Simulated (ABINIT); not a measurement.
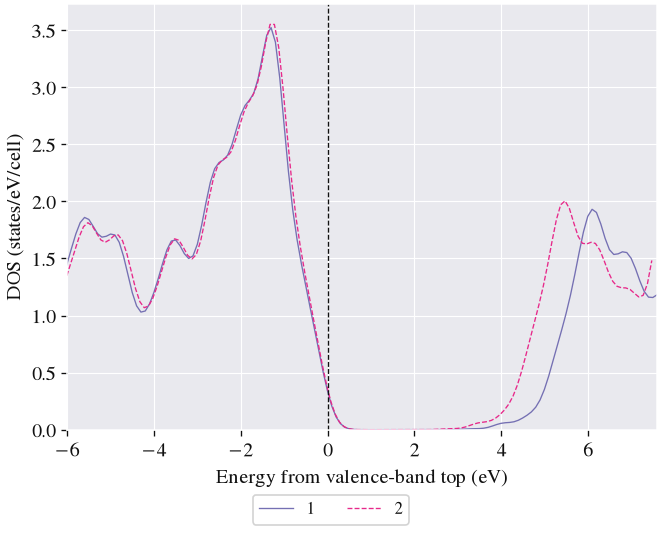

Total densities of states of AlGaN2, space group P3m1, 4 atoms in the cell (a = 3.145 Å, c = 5.097 Å (hexagonal axes)), by two methods on the same cell. The DOS curves are built from the levels of the k mesh with Gaussians 0.55 eV wide, which also blur the band edges; ripples of that width can come from the mesh. Each is counted from its own valence-band top.

### Which curve is which? The methods: PBEsol, r2SCAN.

1 is r2SCAN; 2 is PBEsol. r2SCAN gives a gap of 3.36 eV and PBEsol gives a gap of 2.81 eV.

Settings. r2SCAN: JTH PAW PBE v2.0, no spin polarisation, no spin-orbit coupling, 10×10×5 k mesh, 844 eV cutoff, Fermi-Dirac smearing of 0.05 eV (ABINIT). PBEsol: JTH PAW PBE v2.0, no spin polarisation, no spin-orbit coupling, 10×10×5 k mesh, 707 eV cutoff, Fermi-Dirac smearing of 0.05 eV (ABINIT).

Gaps are the smallest over all k points computed. The PAW data sets were made with another functional. LDA, GGA and most meta-GGA functionals understate gaps. The cell comes from a database of computed structures, and whether it is the stable form of this composition wasn't checked.

Wall times with 4 atoms in the input: PBEsol band structure, 1.8 min; r2SCAN band structure, 6.1 min. They ran on one thread of Arm Neoverse V2. Launch command: `abinit run.abi > log 2>&1`. This isn't a like-for-like benchmark. The hosts were shared with other jobs, which can slow a run.
